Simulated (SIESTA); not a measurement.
## Energy of ZrSe$_{2}$ along an even scaling of the cell

System: ZrSe$_{2}$ (P-3m1, 3 atoms in the cell).
Method: Kohn-Sham DFT of a periodic cell, LDA, PseudoDojo 0.4 standard, converted to PSML, no spin polarisation (SIESTA 5.4.2).

The 7 runs differ only in the geometry, by an even scaling of the cell at fixed fractional positions. The structure derives from an entry of the Crystallography Open Database.

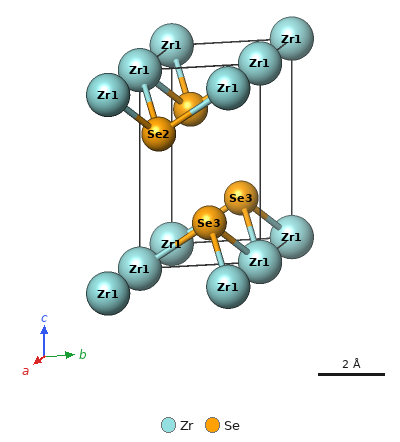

Figure 1. The structure of run 4 (ball-and-stick view of the cell of the calculation, repeated 2 × 1 × 1, seen slightly off an axis; atoms are numbered from 1 in the order of the input). An atom can appear more than once, as a periodic image.

**Input of run 4**
```
SystemName                      ZrSe2
SystemLabel                     ZrSe2
NumberOfSpecies                 2
NumberOfAtoms                   3
%block ChemicalSpeciesLabel
  1  40 Zr
  2  34 Se
%endblock ChemicalSpeciesLabel

LatticeConstant                 1.0 Ang
%block LatticeVectors
     3.7980000000     0.0000000000     0.0000000000
    -1.8990000000     3.2891644836     0.0000000000
     0.0000000000     0.0000000000     6.1920000000
%endblock LatticeVectors
AtomicCoordinatesFormat         Fractional
%block AtomicCoordinatesAndAtomicSpecies
     0.0000000000     0.0000000000     0.0000000000  1  Zr
     0.6666666667     0.3333333333     0.7500000000  2  Se
     0.3333333333     0.6666666667     0.2500000000  2  Se
%endblock AtomicCoordinatesAndAtomicSpecies

%block kgrid.MonkhorstPack
    8   0   0  0.0
    0   8   0  0.0
    0   0   5  0.0
%endblock kgrid.MonkhorstPack
XC.Functional                   LDA
XC.Authors                      PW92
PAO.BasisSize                   DZP
PAO.EnergyShift                 0.003 Ry
Mesh.Cutoff                     800 Ry
OccupationFunction              FD
ElectronicTemperature           0.05 eV
MaxSCFIterations                120
SCF.MustConverge                false
SCF.Mixer.Method                Pulay
SCF.Mixer.Weight                0.25
SCF.Mixer.History               8
SCF.DM.Tolerance                5.0e-05
SCF.H.Tolerance                 1.0e-03 eV
WriteForces                     true
Charge.Mulliken                 end
BandLinesScale                  ReciprocalLatticeVectors
%block BandLines
    1    0.000000   0.000000   0.000000  \Gamma
   11    0.500000   0.000000   0.000000  M
    7    0.333333   0.333333   0.000000  K
   13    0.000000   0.000000   0.000000  \Gamma
    6    0.000000   0.000000   0.500000  A
   11    0.500000   0.000000   0.500000  L
    7    0.333333   0.333333   0.500000  H
   13    0.000000   0.000000   0.500000  A
    1    0.500000   0.000000   0.500000  L
    6    0.500000   0.000000   0.000000  M
    1    0.333333   0.333333   0.000000  K
    6    0.333333   0.333333   0.500000  H
%endblock BandLines
%block PAO.Basis
  Zr 5
  n=4 0 2
    3.504 0.000
  n=5 0 2
    8.951 0.000
  n=4 1 2
    4.065 0.000
  n=5 1 1
    8.951
  n=4 2 2
    7.326 0.000
  Se 4
  n=4 0 2
    5.129 0.000
  n=4 1 2
    6.695 0.000
  n=3 2 2
    2.657 0.000
  n=4 2 1
    6.695
%endblock PAO.Basis
```

Command:
```bash
siesta ZrSe2.fdf > ZrSe2.out 2>&1
```

Run 5 has the same physical settings and fractional positions; its lattice vectors (Å) are:
```
   3.823153    0.000000    0.000000
  -1.911577    3.310948    0.000000
   0.000000    0.000000    6.233008
```

**Results, with one run withheld**

```tsv
run	volume per atom (Å³)	free energy per atom, from the lowest run given (meV)	pressure (GPa)	gap on the mesh (eV)
1	24.237	13.63	4.21	0.20
2	24.753	3.58	2.10	0.23
3	25.268	0.00	0.19	0.25
4	25.784	2.25	−1.57	0.27
5	26.300	?	?	?
6	26.815	22.02	−4.49	0.31
7	27.331	38.54	−5.74	0.32
```

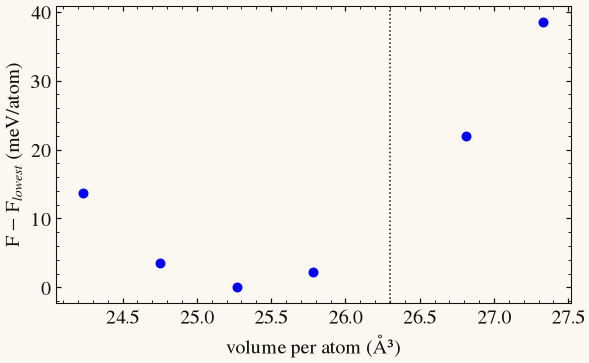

Figure 2. Free energy per atom of the runs given; the dotted line marks run 5.

Estimate the energy of run 5 from the others.

A cubic polynomial in V^(−2/3) (the Birch–Murnaghan form), fitted to the 6 runs given, misses them by at most 0.01 meV per atom. With x = V^(−2/3) − 0.11495 Å⁻², it reads F = 1.2053 − 2392.8 x + 1.1614e+06 x² + 6.3353e+05 x³ (meV per atom). At run 5 it gives 9.78 meV per atom, and the run itself gives 9.75. The slope of the fit gives a pressure −dF/dV of −3.10 GPa there, and the run prints −3.08 GPa. The fit has its minimum at 25.318 Å³ per atom, where V d²F/dV² gives 88 GPa. Cell shape and fractional positions are held, so this is the stiffness under even scaling; the relaxed bulk modulus wasn't computed and can be far lower in a crystal of layers, chains or molecules like this one. The gap on the mesh goes, without turning, from 0.20 eV in run 1 to 0.32 eV in run 7; run 5 has 0.29 eV. These are gaps of this functional on this mesh, which can miss the band edges; they aren't the measured gap.

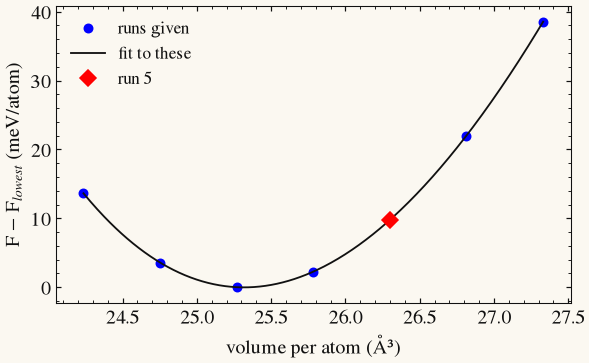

Figure 3. The fit and the withheld run.

**Some lines of the output (run 5)**
```
[...]
outcell: Cell volume (Ang**3)        :     78.8990
stepf: Fermi-Dirac step function
siesta: Etot    =     -7975.056765
siesta: FreeEng =     -7975.056765
        iscf     Eharris(eV)        E_KS(eV)     FreeEng(eV)     dDmax    Ef(eV) dHmax(eV)
siesta: E_KS(eV) =            -7976.6890
siesta: E_KS - E_eggbox =     -7976.6890
siesta: Etot    =     -7976.689037
siesta: FreeEng =     -7976.689933
siesta:         Fermi =      -5.528304
siesta: Cell volume =         78.899031 Ang**3
    Orbital volume contribution        =           3.169042 eV
```

Notes: Points of doubt noted for this run: mulliken charges of long orbitals. With a small basis of atomic orbitals these values can differ much from converged plane-wave results.

Wall-clock times with 3 atoms in the input: LDA single point (6 runs), 58 to 69 s each; LDA band structure, 64 s. They ran on one thread of Arm Neoverse V1. The times give a sense of scale, and aren't a controlled comparison. The hosts were shared, so the times are rough.
